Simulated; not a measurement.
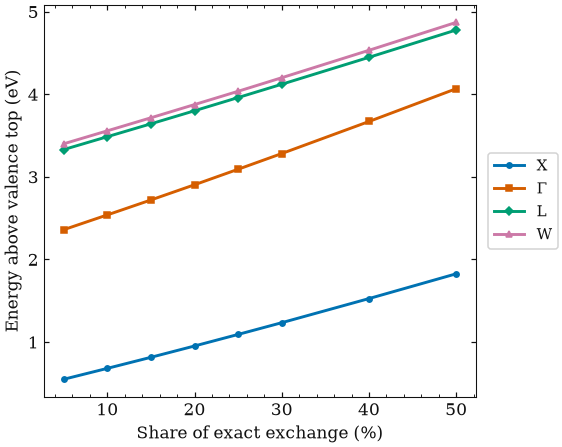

Lowest conduction level at each named k point, counted from the valence-band top at Γ.

System: rocksalt MgTe, space group Fm-3m, 2 atoms in the primitive cell; cubic a = 5.945 Å. The share of short-range exact exchange is varied in a hybrid of HSE form (ω = 0.2 Å⁻¹). Level of theory: built-in PAW, no spin polarisation, no spin-orbit coupling, 4×4×4 k mesh, 420 eV cutoff.

> How does each level move from 5 % to 50 %?

X rises by 1.28 eV, Γ rises by 1.71 eV, L rises by 1.45 eV and W rises by 1.47 eV.

> Which of these conduction levels is lowest, and does that change?

The lowest is the one at X, over the whole range, so among these points the gap stays indirect.

> How fast do the levels move with the share?

Straight lines have slopes of +0.28 at X, +0.38 at Γ, +0.32 at L and +0.33 at W (eV for each 10 % of exact exchange).

The values:
```csv
exact exchange,X (eV),Γ (eV),L (eV),W (eV)
5 %,0.55,2.36,3.33,3.40
10 %,0.68,2.54,3.49,3.56
15 %,0.81,2.72,3.64,3.71
20 %,0.95,2.90,3.80,3.88
25 %,1.09,3.09,3.96,4.04
30 %,1.23,3.28,4.12,4.20
40 %,1.53,3.67,4.45,4.53
50 %,1.83,4.07,4.78,4.87
```

The k mesh is coarse, so the values aren't converged, least of all with exact exchange. Spin-orbit coupling is left out, which matters for Te. The PAW data sets were made with another functional. The usual form of MgTe is wurtzite or NiAs-type. Shares of exact exchange of 40 % or more usually overstate gaps.

Cost: 8 timed runs behind this (inputs of 2 atoms) took 5.5 to 9.8 s of wall time each (median 9 s), on 2 threads of Intel Xeon 6975P-C (Granite Rapids) or Intel Xeon Platinum 8223CL (Skylake/Cascade Lake). Launch command: `dft run input.yaml --threads 2 --pin off --max-ram 5632MiB --backend cpu --events-out ev --progress --plain --runs-dir out`. The hosts were shared with other jobs. The program was a development build.
